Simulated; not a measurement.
Run report: Hf$_{16}$O$_{31}$F (charge +1), geometry relaxation (part 1 of 3)

The run: geometry relaxation of Hf$_{16}$O$_{31}$F (defect cell, 48 atoms in the cell, total charge +1). Method and program: DFT PBE, scalar-relativistic, plane waves, PAW, no spin polarisation.

The structure derives from a Materials Project entry. It belongs to a series of runs on one base structure; here: F on a O site (a), charge +1, atoms relaxed at the host's cell.

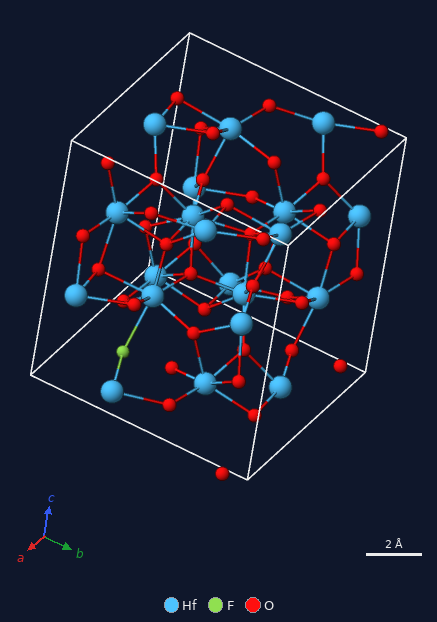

Figure 1. The starting structure (ball-and-stick view of the cell of the calculation, seen at an oblique angle). An atom can appear more than once, as a periodic image.

Input file:
```yaml
crystal:
  lattice:
    - [5.2938031672, -5.0692316819, -5.100963652]
    - [-5.2938031672, -5.0692316819, 5.100963652]
    - [-5.2938031672, 5.0692316819, -5.100963652]
  atoms:
    - { symbol: Hf, position: [0.7457930168, 0.3534825884, 0.378217384] }
    - { symbol: Hf, position: [0.2468066334, 0.34910407, 0.8605396529] }
    - { symbol: Hf, position: [0.2451132569, 0.8474886588, 0.3607796262] }
    - { symbol: Hf, position: [0.7468929879, 0.8515041316, 0.8651916885] }
    - { symbol: Hf, position: [0.4787129913, 0.1226100957, 0.883853518] }
    - { symbol: Hf, position: [0.9940121278, 0.1317584434, 0.3954000657] }
    - { symbol: Hf, position: [0.9970594966, 0.6355458502, 0.8981788652] }
    - { symbol: Hf, position: [0.5002954137, 0.636408832, 0.4008108201] }
    - { symbol: Hf, position: [0.5144754202, 0.8671849399, 0.1132508381] }
    - { symbol: Hf, position: [0.0086651657, 0.8630598093, 0.6083399089] }
    - { symbol: Hf, position: [0.0323074358, 0.3728898321, 0.1112557016] }
    - { symbol: Hf, position: [0.5126163624, 0.367414959, 0.6176767746] }
    - { symbol: Hf, position: [0.2623800338, 0.6482342622, 0.6465618123] }
    - { symbol: Hf, position: [0.7619137453, 0.6490946575, 0.1448703812] }
    - { symbol: Hf, position: [0.7627130942, 0.1478913736, 0.6493527902] }
    - { symbol: Hf, position: [0.2648385991, 0.1485117646, 0.1503188675] }
    - { symbol: F, position: [0.7801349875, 0.2829503493, 0.1246512417] }
    - { symbol: O, position: [0.2716199831, 0.280732556, 0.6237909901] }
    - { symbol: O, position: [0.2746952364, 0.7869320732, 0.1242371266] }
    - { symbol: O, position: [0.7744384047, 0.7845802734, 0.6268306697] }
    - { symbol: O, position: [0.5248040585, 0.3950124841, 0.989502977] }
    - { symbol: O, position: [0.0211580389, 0.3979856361, 0.4878049987] }
    - { symbol: O, position: [0.0247737085, 0.899403584, 0.9929812905] }
    - { symbol: O, position: [0.5235180326, 0.8993598021, 0.4918402558] }
    - { symbol: O, position: [0.5261165224, 0.9090039037, 0.8905899147] }
    - { symbol: O, position: [0.0224261222, 0.8998144554, 0.3847848897] }
    - { symbol: O, position: [0.0332960381, 0.4070787722, 0.8867596727] }
    - { symbol: O, position: [0.5251857638, 0.4053311435, 0.3951876197] }
    - { symbol: O, position: [0.2718218887, 0.8853706848, 0.620008567] }
    - { symbol: O, position: [0.7741570005, 0.8876069272, 0.121255323] }
    - { symbol: O, position: [0.7736782679, 0.3852010333, 0.6260021572] }
    - { symbol: O, position: [0.2789590285, 0.386700232, 0.1223092945] }
    - { symbol: O, position: [0.228505331, 0.0924799019, 0.8671480106] }
    - { symbol: O, position: [0.7327508402, 0.0975632568, 0.3710013843] }
    - { symbol: O, position: [0.7359924422, 0.598647161, 0.8728505721] }
    - { symbol: O, position: [0.2374924215, 0.5972752127, 0.3733628976] }
    - { symbol: O, position: [0.4940860087, 0.1265661068, 0.139209038] }
    - { symbol: O, position: [0.9828890527, 0.1119615805, 0.635537887] }
    - { symbol: O, position: [0.982825942, 0.6057609133, 0.1357084305] }
    - { symbol: O, position: [0.4861884311, 0.6160180199, 0.6419439398] }
    - { symbol: O, position: [0.3456115563, 0.6021592453, 0.8752746986] }
    - { symbol: O, position: [0.8379017605, 0.5940114194, 0.369793499] }
    - { symbol: O, position: [0.8449518383, 0.1054952094, 0.8801004933] }
    - { symbol: O, position: [0.3456158957, 0.1015957189, 0.3773102385] }
    - { symbol: O, position: [0.0875251191, 0.7138419396, 0.7370303171] }
    - { symbol: O, position: [0.5928396988, 0.7168895647, 0.2409786787] }
    - { symbol: O, position: [0.5923700765, 0.2169159577, 0.7446598686] }
    - { symbol: O, position: [0.093074722, 0.2175706137, 0.2409543626] }
  host:
    lattice:
      - [5.2938031672, 0.0, 0.0]
      - [0.0, 5.0692316819, 0.0]
      - [0.0, 0.0, 5.100963652]
    atoms:
      - { symbol: Hf, position: [0.0326151828, 0.2662882298, 0.2399855788] }
      - { symbol: Hf, position: [0.4673848172, 0.2662882298, 0.7399855788] }
      - { symbol: Hf, position: [0.5326151828, 0.7337117702, 0.2399855788] }
      - { symbol: Hf, position: [0.9673848172, 0.7337117702, 0.7399855788] }
      - { symbol: O, position: [0.3653937024, 0.0675957338, 0.3831526608] }
      - { symbol: O, position: [0.1346062976, 0.0675957338, 0.8831526608] }
      - { symbol: O, position: [0.7291834423, 0.4628124081, 0.4898617604] }
      - { symbol: O, position: [0.7708165577, 0.4628124081, 0.9898617604] }
      - { symbol: O, position: [0.2708165577, 0.5371875919, 0.9898617604] }
      - { symbol: O, position: [0.2291834423, 0.5371875919, 0.4898617604] }
      - { symbol: O, position: [0.8653937024, 0.9324042662, 0.3831526608] }
      - { symbol: O, position: [0.6346062976, 0.9324042662, 0.8831526608] }
total_charge: 1
basis:
  ecutwfc: 420
  xc_grid: 2
kpoints:
  mp_grid: { grid: [2, 2, 2], shift: [0.5, 0.5, 0.5] }
hamiltonian:
  xc: pbe
scf:
  occupations: { method: gaussian, width: 0.01 }
output:
  forces: true
  stress: false
  eigenvalues: true
  charged_corrections:
    defect_position: [0.7746258, 0.28350528, 0.12572682]
    epsilon: [[21.1335, 0.0, 0.0], [0.0, 26.9551, 0.0], [0.0, 0.0, 24.4135]]
  write_density: true
  write_potential: true
  elf: true
  volumetric_format: npy
relax:
  adjacent_minimum: "off"
  f_tol: 0.025
  max_steps: 45
```

Machine: 4 threads of AMD EPYC (Zen 3), 192 GiB of memory available, shared host.

Launch command:
```bash
dft run input.yaml --threads 4 --pin off --max-ram 10240MiB --backend cpu --events-out ev --progress --plain --runs-dir out
```

What the program printed:
```
Engine: dft, x86_64-unknown-linux-gnu
Pseudopotentials: kind: paw
Pseudopotential: Hf, paw, valence charge 26, recommended cutoff 420 eV (normal), Hf.paw
Pseudopotential: F, paw, valence charge 7, recommended cutoff 420 eV (normal), F.paw
Pseudopotential: O, paw, valence charge 6, recommended cutoff 420 eV (normal), O.paw
Functional definition: PBE
  parameter kappa = 0.804
  parameter beta = 0.06672455060314922
  exchange = pbe_x(kappa = kappa, mu = beta*pi^2/3)
  correlation = pbe_c(beta = beta)
Crystal: 48 atoms, lattice volume = 547.548 Å³
Basis set: ecut = 420 eV, 10661 PW (Γ), exchange–correlation on 120×120×120 points (8 copies of the dense FFT grid, shifted against one another)
Bands: 365, of which v1, the nominal top of the filled ones, is band 304 counted from 1 (303 counted from 0)
Symmetry: 1 space group operations
Space group: P1 (ITA 1), of the structure as read, at distance tolerance 8.2e-5 Å
k-points: 4 of 8 (time reversal used)
Non-local potential: Hf, projectors of the file, l = 0: 3, l = 1: 2, l = 2: 2, l = 3: 3
Non-local potential: F, projectors of the file, l = 0: 2, l = 1: 2, l = 2: 1
Non-local potential: O, projectors of the file, l = 0: 2, l = 1: 2, l = 2: 1
PAW form: soft (Blöchl's): semilocal exchange-correlation on the pseudo side does not see the compensation charge
PAW one-centre angular grid: Hf, 590 points (default); XC on 64 Gauss nodes
PAW one-centre angular grid: F, 110 points (default); XC on 64 Gauss nodes
PAW one-centre angular grid: O, 110 points (default); XC on 64 Gauss nodes
Initial density: superposition of atomic densities (neutral atoms scaled as one to the charged cell's electrons: chi_scale 0, normalization atom), corrected by the library's trained network
Initial wavefunctions: pseudopotential atomic-orbital guess
Functional: x = pbe(κ = 0.804, μ = 0.2195149727645171), c = pbe(β = 0.06672455060314922)
SCF iter   1: F=—  HF=-270043.476018 eV  |F-HF|=—  |Δ(HF+E_count)|=         —  Δρ=8.13e-3  dr2=3.02e-1  ethr=1.77e-3  ⟨swp⟩=5.8  Hψ=4334  notcnv=0  defer=132
preconditioner: auto → Resta (q_TF=auto, 2.776 Å⁻¹)  ε∞=5.4  [insulator: Δε(μ)=4.397 eV  Ē_g=18.122 eV  σ=0.010 eV  W_gap=1.00  n_scr=200 (ndim 8)  ℏωp=38.1 eV  f_vac=0.044  D(μ)=0.00/eV (n_scr^D=0)  ε∞_Penn≈5.4]
SCF iter   2: F=—  HF=-270043.381917 eV  |F-HF|=—  |Δ(HF+E_count)|=   9.41e-2  Δρ=3.59e-3  dr2=6.26e-2  ethr=4.96e-5  ⟨swp⟩=2.0  Hψ=2922  notcnv=0  defer=218
SCF iter   3: F=—  HF=-270043.355623 eV  |F-HF|=—  |Δ(HF+E_count)|=   2.63e-2  Δρ=1.37e-3  dr2=1.30e-2  ethr=1.03e-5  ⟨swp⟩=2.0  Hψ=2484  notcnv=0  defer=218
SCF iter   4: F=—  HF=-270043.350526 eV  |F-HF|=—  |Δ(HF+E_count)|=   5.10e-3  Δρ=5.80e-4  dr2=1.53e-3  ethr=2.14e-6  ⟨swp⟩=2.0  Hψ=2484  notcnv=0  defer=218
SCF iter   5: F=—  HF=-270043.352029 eV  |F-HF|=—  |Δ(HF+E_count)|=   1.50e-3  Δρ=4.20e-4  dr2=7.93e-4  ethr=2.52e-7  ⟨swp⟩=2.0  Hψ=2458  notcnv=0  defer=218
SCF iter   6: F=—  HF=-270043.351810 eV  |F-HF|=—  |Δ(HF+E_count)|=   2.19e-4  Δρ=7.37e-5  dr2=4.52e-5  ethr=1.30e-7  ⟨swp⟩=2.0  Hψ=2458  notcnv=0  defer=218
SCF iter   7: F=-270043.351846 eV  HF=-270043.351845 eV  |F-HF|=1.23e-6  |Δ(HF+E_count)|=   3.50e-5  Δρ=3.02e-5  dr2=5.68e-6  ethr=2.57e-9  ⟨swp⟩=16.5  Hψ=14723  notcnv=0
SCF 1 converged in 7 iterations: F = -270043.351846 eV  dr2 = 5.68e-6
  greatest PAW one-centre occupation: 0.999 electrons in one spin orbital (limit 2), on the Hf atom at site 3 (counted from 0), in its partial waves of l = 0
relax step   1: F+E_penalty+E_count = -270043.35184649 eV  Δ(F+E_penalty+E_count) = +0.000e0 eV  max|allowed force component| = 2.639e-1 eV/Å  Δτ_max = 0.0000 Å  (7 SCF iters, dr2 threshold 1.56e-5 eV, accepted)
Initial density: handed on by an earlier stage of this run
Initial wavefunctions: those handed on with the density
iter 1 solved again at ethr=6.97e-6 eV; its pass at ethr=3.10e-3 eV (dr2=4.24e-2 eV) is discarded
SCF iter   1: F=—  HF=-270043.375233 eV  |F-HF|=—  |Δ(HF+E_count)|=         —  Δρ=3.79e-3  dr2=4.12e-2  ethr=6.97e-6  ⟨swp⟩=2.0  Hψ=3812  notcnv=0  defer=217
preconditioner: auto → Resta (q_TF=auto, 2.776 Å⁻¹)  ε∞=5.5  [insulator: Δε(μ)=4.507 eV  Ē_g=18.026 eV  σ=0.010 eV  W_gap=1.00  n_scr=200 (ndim 8)  ℏωp=38.1 eV  f_vac=0.049  D(μ)=0.00/eV (n_scr^D=0)  ε∞_Penn≈5.5]
SCF iter   2: F=—  HF=-270043.365309 eV  |F-HF|=—  |Δ(HF+E_count)|=   9.92e-3  Δρ=1.86e-3  dr2=8.42e-3  ethr=6.78e-6  ⟨swp⟩=3.0  Hψ=2429  notcnv=0  defer=217
SCF iter   3: F=—  HF=-270043.363511 eV  |F-HF|=—  |Δ(HF+E_count)|=   1.80e-3  Δρ=3.93e-4  dr2=4.74e-4  ethr=1.38e-6  ⟨swp⟩=2.8  Hψ=2428  notcnv=0  defer=217
SCF iter   4: F=—  HF=-270043.362335 eV  |F-HF|=—  |Δ(HF+E_count)|=   1.18e-3  Δρ=1.69e-4  dr2=1.15e-4  ethr=7.79e-8  ⟨swp⟩=2.0  Hψ=2199  notcnv=0  defer=217
SCF iter   5: F=—  HF=-270043.362323 eV  |F-HF|=—  |Δ(HF+E_count)|=   1.18e-5  Δρ=5.61e-5  dr2=1.53e-5  ethr=1.89e-8  ⟨swp⟩=2.0  Hψ=2103  notcnv=0  defer=217
SCF iter   6: F=-270043.362322 eV  HF=-270043.362325 eV  |F-HF|=3.08e-6  |Δ(HF+E_count)|=   1.68e-6  Δρ=1.79e-5  dr2=2.23e-6  ethr=7.16e-10  ⟨swp⟩=16.5  Hψ=15211  notcnv=0
SCF 2 converged in 6 iterations: F = -270043.362322 eV  dr2 = 2.23e-6
  greatest PAW one-centre occupation: 0.999 electrons in one spin orbital (limit 2), on the Hf atom at site 5 (counted from 0), in its partial waves of l = 0
relax step   2: F+E_penalty+E_count = -270043.36232175 eV  Δ(F+E_penalty+E_count) = -1.048e-2 eV  max|allowed force component| = 1.861e-1 eV/Å  Δτ_max = 0.0331 Å  (6 SCF iters, dr2 threshold 4.35e-6 eV, accepted)
SCF iter   1: F=—  HF=-270043.380853 eV  |F-HF|=—  |Δ(HF+E_count)|=         —  Δρ=1.59e-3  dr2=7.32e-3  ethr=1.09e-5  ⟨swp⟩=3.0  Hψ=2726  notcnv=0  defer=217
preconditioner: auto → Resta (q_TF=auto, 2.776 Å⁻¹)  ε∞=5.5  [insulator: Δε(μ)=4.479 eV  Ē_g=18.027 eV  σ=0.010 eV  W_gap=1.00  n_scr=200 (ndim 8)  ℏωp=38.1 eV  f_vac=0.049  D(μ)=0.00/eV (n_scr^D=0)  ε∞_Penn≈5.5]
SCF iter   2: F=—  HF=-270043.379103 eV  |F-HF|=—  |Δ(HF+E_count)|=   1.75e-3  Δρ=7.70e-4  dr2=1.41e-3  ethr=1.20e-6  ⟨swp⟩=2.0  Hψ=2091  notcnv=0  defer=217
SCF iter   3: F=—  HF=-270043.377617 eV  |F-HF|=—  |Δ(HF+E_count)|=   1.49e-3  Δρ=1.80e-4  dr2=9.08e-5  ethr=2.31e-7  ⟨swp⟩=2.0  Hψ=2422  notcnv=0  defer=217
SCF iter   4: F=—  HF=-270043.377608 eV  |F-HF|=—  |Δ(HF+E_count)|=   9.60e-6  Δρ=6.68e-5  dr2=1.45e-5  ethr=1.49e-8  ⟨swp⟩=2.0  Hψ=2199  notcnv=0  defer=217
SCF iter   5: F=—  HF=-270043.377606 eV  |F-HF|=—  |Δ(HF+E_count)|=   1.15e-6  Δρ=2.50e-5  dr2=2.80e-6  ethr=2.38e-9  ⟨swp⟩=2.0  Hψ=2046  notcnv=0  defer=217
SCF iter   6: F=-270043.377606 eV  HF=-270043.377606 eV  |F-HF|=1.82e-8  |Δ(HF+E_count)|=   2.48e-7  Δρ=7.31e-6  dr2=3.84e-7  ethr=3.56e-10  ⟨swp⟩=14.8  Hψ=13841  notcnv=0
SCF 3 converged in 6 iterations: F = -270043.377606 eV  dr2 = 3.84e-7
relax step   3: F+E_penalty+E_count = -270043.37760620 eV  Δ(F+E_penalty+E_count) = -1.528e-2 eV  max|allowed force component| = 6.192e-2 eV/Å  Δτ_max = 0.0092 Å  (6 SCF iters, dr2 threshold 2.16e-6 eV, accepted)
SCF iter   1: F=—  HF=-270043.384472 eV  |F-HF|=—  |Δ(HF+E_count)|=         —  Δρ=1.22e-3  dr2=4.32e-3  ethr=1.93e-5  ⟨swp⟩=3.0  Hψ=2706  notcnv=0  defer=217
preconditioner: auto → Resta (q_TF=auto, 2.776 Å⁻¹)  ε∞=5.5  [insulator: Δε(μ)=4.492 eV  Ē_g=18.030 eV  σ=0.010 eV  W_gap=1.00  n_scr=200 (ndim 8)  ℏωp=38.1 eV  f_vac=0.049  D(μ)=0.00/eV (n_scr^D=0)  ε∞_Penn≈5.5]
SCF iter   2: F=—  HF=-270043.384179 eV  |F-HF|=—  |Δ(HF+E_count)|=   2.93e-4  Δρ=6.93e-4  dr2=1.49e-3  ethr=7.10e-7  ⟨swp⟩=1.2  Hψ=1681  notcnv=0  defer=217
SCF iter   3: F=—  HF=-270043.384135 eV  |F-HF|=—  |Δ(HF+E_count)|=   4.40e-5  Δρ=1.77e-4  dr2=1.44e-4  ethr=2.45e-7  ⟨swp⟩=2.0  Hψ=2202  notcnv=0  defer=217
SCF iter   4: F=—  HF=-270043.384088 eV  |F-HF|=—  |Δ(HF+E_count)|=   4.66e-5  Δρ=5.34e-5  dr2=1.10e-5  ethr=2.38e-8  ⟨swp⟩=2.0  Hψ=2199  notcnv=0  defer=217
SCF iter   5: F=—  HF=-270043.382921 eV  |F-HF|=—  |Δ(HF+E_count)|=   1.17e-3  Δρ=1.74e-5  dr2=1.26e-6  ethr=1.81e-9  ⟨swp⟩=2.0  Hψ=2203  notcnv=0  defer=217
SCF iter   6: F=—  HF=-270043.382921 eV  |F-HF|=—  |Δ(HF+E_count)|=   5.00e-7  Δρ=8.70e-6  dr2=3.92e-7  ethr=2.07e-10  ⟨swp⟩=2.0  Hψ=2455  notcnv=0  defer=217
SCF iter   7: F=-270043.382921 eV  HF=-270043.382921 eV  |F-HF|=2.26e-8  |Δ(HF+E_count)|=   6.30e-8  Δρ=2.26e-6  dr2=3.64e-8  ethr=1.64e-11  ⟨swp⟩=12.8  Hψ=11694  notcnv=0
SCF 4 converged in 7 iterations: F = -270043.382921 eV  dr2 = 3.64e-8
relax step   4: F+E_penalty+E_count = -270043.38292114 eV  Δ(F+E_penalty+E_count) = -5.315e-3 eV  max|allowed force component| = 1.363e-2 eV/Å  Δτ_max = 0.0144 Å  (7 SCF iters, accepted)
```

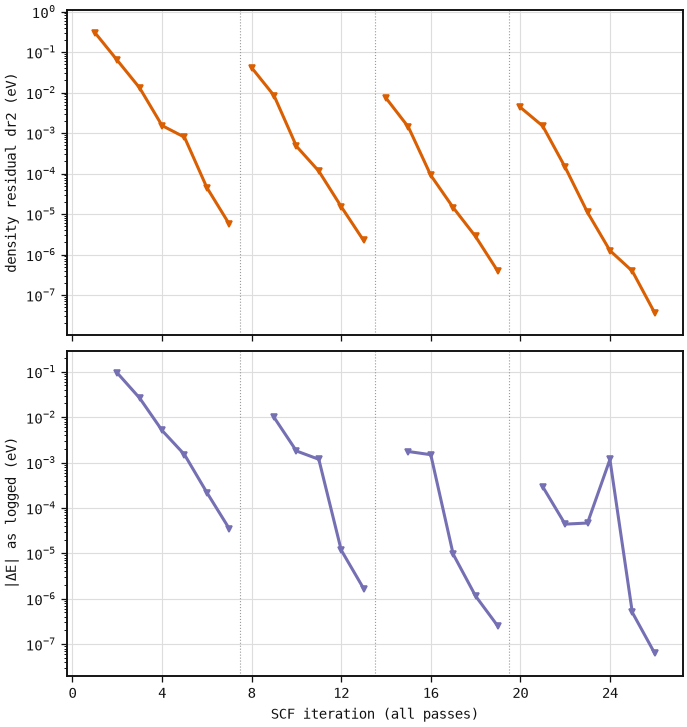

Figure 2. Convergence of the self-consistent field: density residual dr2 and size of the energy change against the SCF iteration. The dotted lines part the SCF passes of the relaxation: geometry steps, rejected trials and re-solves on a re-selected basis. The passes take 7, 6, 6 and 7 iterations.

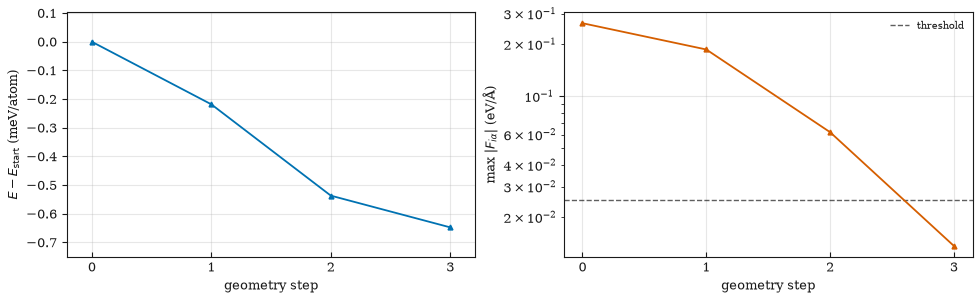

Figure 3. Progress of the relaxation, step by step (the first geometry is step 0 here and step 1 in the log).

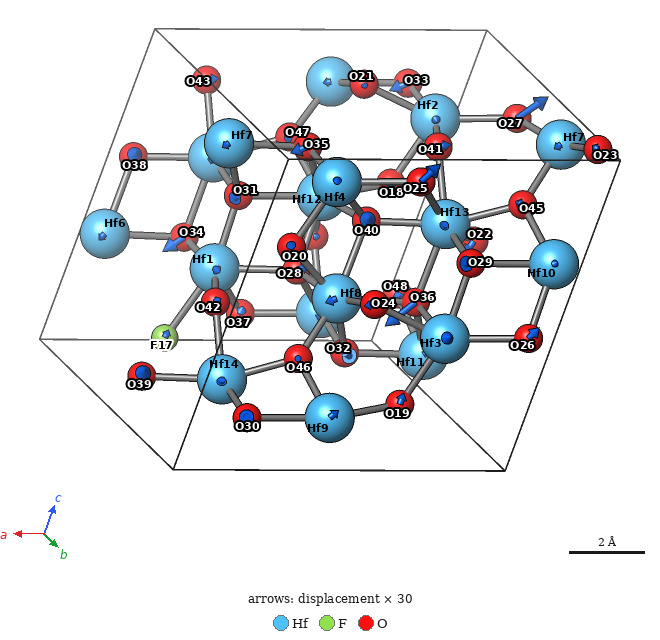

Figure 4. The starting structure with the displacements as blue arrows, magnified 30 times (ball-and-stick view of the cell of the calculation, seen at an oblique angle). The atom that moves furthest is O27 (0.037 Å). Largest moves by element: O 0.037 Å, Hf 0.017 Å, F 0.009 Å. The cell stays as it was. Distances before and after: Hf2–O27 2.213 → 2.238 Å, Hf13–O36 2.258 → 2.283 Å, Hf8–O32 2.285 → 2.306 Å, Hf8–O36 2.158 → 2.141 Å. The energy falls by 0.6 meV per atom in 3 geometry steps. The largest force component goes from 0.26 to 0.014 eV/Å. (Atoms are counted from 1 in the order of the input.)

```
SCF converged after 7 iterations
Free energy (F): -270043.382921 eV
Harris-Foulkes:  -270043.382921 eV  (|F-HF|=2.26e-8)
Internal energy: -270043.382921 eV  (E = F + TS)
E sigma→0 (E₀):  -270043.382921 eV
Fermi energy:    16.644747 eV
--- Per-component energies (eV) ---
  E_band       = 165.418434
  E_kinetic    = 12345.773827
  E_local      = -95530.558208  (includes V_loc(G=0)·N_el)
  E_nonlocal   = -18331.733279
  E_hartree    = 43651.696534
  E_xc         = -7155.314365
  E_vxc        = -7264.948034  (∫ρ·V_xc dr)
  E_paw        = -115928.066716  (= ΣΔE_a)
  E_vpaw       = 21643.419872  (= ΣTr[D̂ρ^β])
  E_aug_tail   = 0.078716  (compensation charges beyond the density's cutoff)
  E_ewald      = -89095.259430
  E_smearing   = -0.000000  (= −TS)
  E_closure    = -0.000000  (closes the sum)
  E_deformation_potential = 23.587823  (in the stress; not in F)
  Σ components = -270043.382921   (vs F -270043.382921, Δ=0.00e0)
```

The PBE relaxation behind this (48 atoms in its input) took 3 min on 4 threads of AMD EPYC 7R43 (Zen 3). The machine was shared, so the time is rough. The program was a development build.
